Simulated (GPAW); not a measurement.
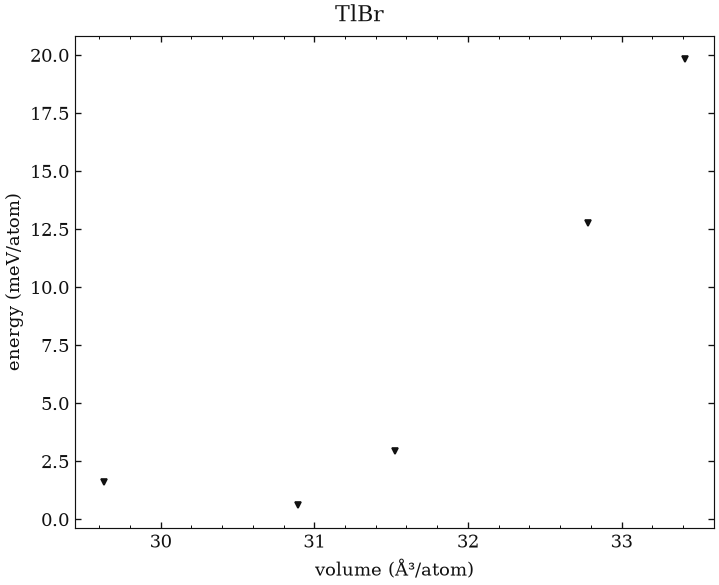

Plotted: energy against volume for TlBr, space group Pm-3m (No. 221).

Structure:
```
CELL_PARAMETERS angstrom
3.98000 0.00000 0.00000
0.00000 3.98000 0.00000
0.00000 0.00000 3.98000
ATOMIC_POSITIONS crystal
Tl 0.00000 0.00000 0.00000
Br 0.50000 0.50000 0.50000
```

Computed with GPAW 26.7.0: PAW DFT in plane waves, on a grid or in atomic orbitals, no spin polarisation; energies at scaled volumes of the given cell, shape and fractions fixed, counted from the fit's minimum, third-order Birch-Murnaghan fit. Level: vdW-DF-cx.

k mesh 6×6×6; occupations Fermi–Dirac; smearing width 0.05 eV; potentials GPAW PAW data sets (gpaw data 1.2.1); wave cutoff 600 eV; program settings basis pw.

The points at volume 30.26 Å³/atom and 32.15 Å³/atom are left out of the plot. What values does the calculation give there?

```json
{"volume (Å³/atom)": "30.26", "energy (meV/atom)": "0.06"}
{"volume (Å³/atom)": "32.15", "energy (meV/atom)": "7.04"}
```

Note: spin-orbit coupling left out, heavy elements.

A run of the vdW-DF-cx equation of state behind this (2 atoms in its input) took 71 s (wall time) on one thread of Intel Xeon at 2.6 GHz (Ice Lake). The host was shared, so the time is rough.
